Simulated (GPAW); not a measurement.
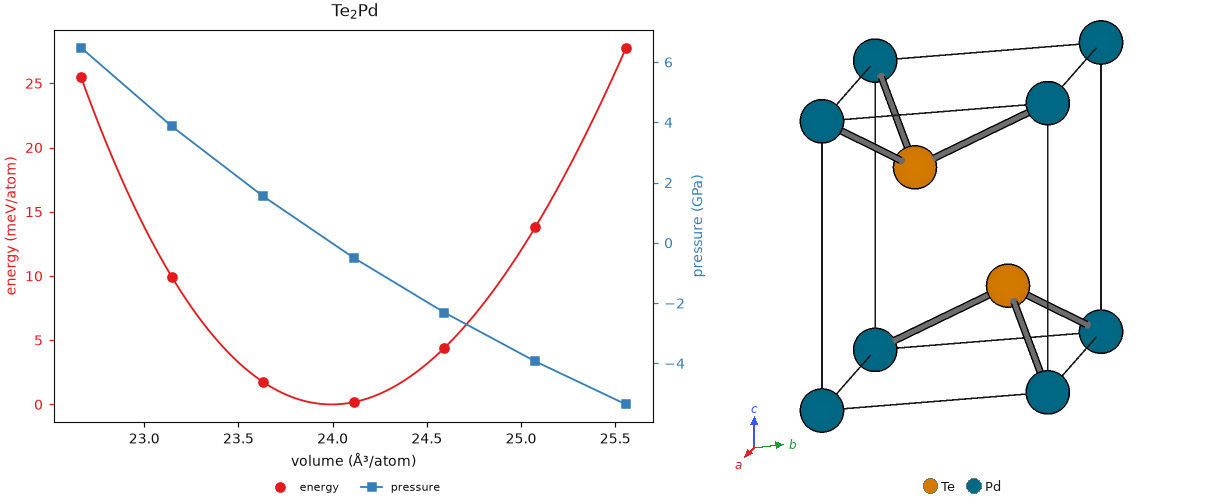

Figure. Energy and pressure against volume for Te₂Pd, space group P-3m1 (No. 164). The conventional cell is drawn beside the plot.

A third-order Birch–Murnaghan fit gives V0 = 23.99 Å³/atom, B0 = 99 GPa and B′ = 5.0. The energy is 25.49 meV/atom at volume 22.66 Å³/atom and 27.78 meV/atom at 25.56 Å³/atom; the lowest computed point is at volume 24.11 Å³/atom (0.17 meV/atom), in a single well. The pressure falls from 6.48 GPa at volume 22.66 Å³/atom to −5.36 GPa at 25.56 Å³/atom, and changes sign near 24.00 Å³/atom.

Calculation (GPAW 26.7.0): PAW DFT in plane waves, on a grid or in atomic orbitals, no spin polarisation; energies at scaled volumes of the given cell, shape and fractions fixed, counted from the fit's minimum, third-order Birch-Murnaghan fit. Level: LDA.

k mesh 6×6×4; occupations Fermi–Dirac; smearing width 0.05 eV; potentials GPAW PAW data sets (gpaw data 1.2.1); wave cutoff 600 eV; program settings basis pw.

Cell as given: a = 4.037 Å, b = 4.037 Å, c = 5.126 Å, α = 90.00°, β = 90.00°, γ = 120.00°; 3 atoms.

Keep in mind: the atomic fractions, and in a volume scan the shape, are frozen while scaling, which makes layered, chain and framework solids too stiff.

Time and hardware: the LDA equation of state behind this (3 atoms in its input) took 6.6 min of wall time on one thread of Intel Xeon at 2.5 GHz (Skylake/Cascade Lake). The host was shared with other jobs, which can slow a run.
